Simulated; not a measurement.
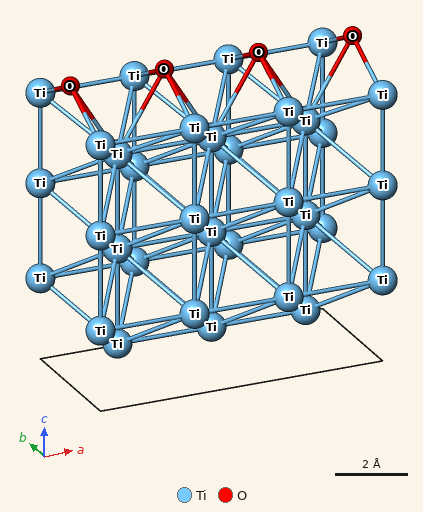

A slab of composition Ti$_{6}$O (cut from the Fm-3m phase), before the constrained relaxation. A ball-and-stick model of the 3 × 1 repeat of the cell, outlined in the plane, without the vacuum, seen from a free direction.

Case: O put at a bridge Ti-Ti site. The slab is the (1 1 0) face of Ti with O on it. 3 atoms are held fixed.

Theory: DFT PBEsol, scalar-relativistic, plane waves, PAW.

The input:
```yaml
crystal:
  lattice:
    - [2.8679135959, 0.0, 0.0]
    - [0.0, 4.0558423031, 0.0]
    - [0.0, 0.0, 26.1697839898]
  atoms:
    - { symbol: Ti, position: [0.5, 0.5, 0.3248020695] }
    - { symbol: Ti, position: [0.0, 0.0, 0.3795964385] }
    - { symbol: Ti, position: [0.5, 0.5, 0.4343908074] }
    - { symbol: Ti, position: [0.0, 0.0, 0.4894145414] }
    - { symbol: Ti, position: [0.5, 0.5, 0.5435313401] }
    - { symbol: Ti, position: [0.0, 0.0, 0.5938857323] }
    - { symbol: O, position: [0.0, 0.5, 0.6320977405] }
basis:
  ecutwfc: 420
kpoints:
  mp_grid: { grid: [10, 7, 1] }
hamiltonian:
  xc: pbesol
scf:
  occupations: { method: gaussian, width: 0.1 }
output:
  forces: true
  eigenvalues: true
  write_density: true
  write_potential: true
  elf: true
  volumetric_format: npy
relax:
  adjacent_minimum: "off"
  f_tol: 0.03
  max_steps: 70
  constraints: [{ sites: [0, 1, 2] }]
efield:
  axis: 3
  dipole_correction: true
  ramp_width: 0.04
```

Run as
```bash
dft run input.yaml --threads 2 --pin off --max-ram 5120MiB --backend cpu --events-out ev --progress --plain --runs-dir out
```

What does the optimiser find from here?

The atom that moves furthest is O7 (0.78 Å along the normal (−c)). Largest moves by element: O 0.78 Å, Ti 0.06 Å. The cell stays as it was. Among the contacts that change: Ti5–O7 2.725 → 2.057 Å, Ti6–O7 2.261 → 2.035 Å, Ti4–Ti6 2.734 → 2.812 Å, Ti3–Ti5 2.856 → 2.915 Å. Bond angles that change, for instance: Ti6–O7–Ti6 127.5° → 170.6°, Ti5–O7–Ti5 63.5° → 88.4°, Ti5–O7–Ti6 67.9° → 86.6°. After 7 geometry steps the energy has fallen by 2.358 eV per cell of the calculation. Largest force component left free by the constraints: 4.7 eV/Å at the start, 0.0048 eV/Å at the end.

The end point in the same view:

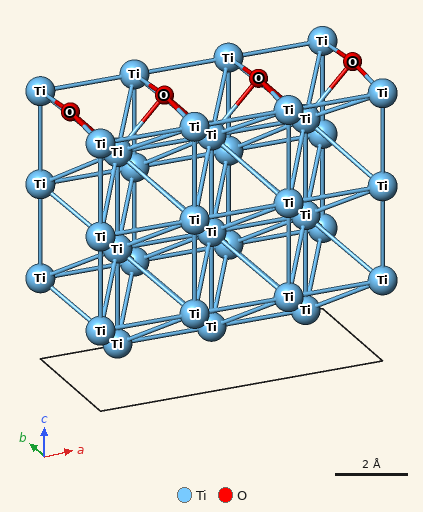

Limits of the set-up: the periodic images lie only 2.9 Å apart, so the values are limited by the cell's size.

Cost: the PBEsol relaxation behind this (7 atoms in its input) took 2 min of wall time on 2 threads of Intel Xeon Platinum 8488C (Sapphire Rapids), with a peak memory of 0.72 GiB. The host was shared with other jobs. The program was a development build.
